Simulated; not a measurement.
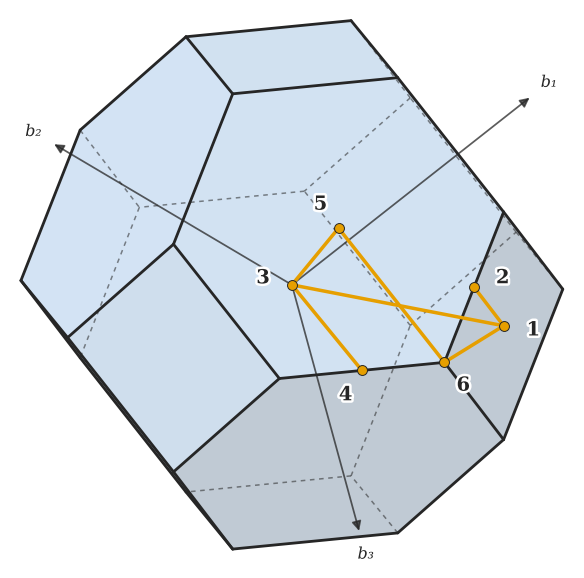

Crystal: PIr2, a calculation's input that goes back to an entry of the Crystallography Open Database (an earlier step may have relaxed or displaced it). The first Brillouin zone of a face-centred cubic lattice (cF; extended symbol cF2) is drawn with its special points numbered. Geometry calculated from the standardised cell; symmetry tolerance 0.002 Å.

a = 5.586 Å, b = 5.586 Å, c = 5.586 Å, α = 90.00°, β = 90.00°, γ = 90.00°.

Labels and path follow the convention of Hinuma et al. (2017), as computed by seekpath; the arrows show the directions of the reciprocal primitive vectors b₁, b₂, b₃, in which coordinates are given.

Which special point is each number?

| no. | label | coordinates |
| --- | --- | --- |
| 1 | X | (1/2, 0, 1/2) |
| 2 | U | (5/8, 1/4, 5/8) |
| 3 | Γ | (0, 0, 0) |
| 4 | K | (3/8, 3/8, 3/4) |
| 5 | L | (1/2, 1/2, 1/2) |
| 6 | W | (1/2, 1/4, 3/4) |

The PBE single point behind this (3 atoms in its input) took 32 s of wall time on one thread (processor not recorded). The program was a development build.
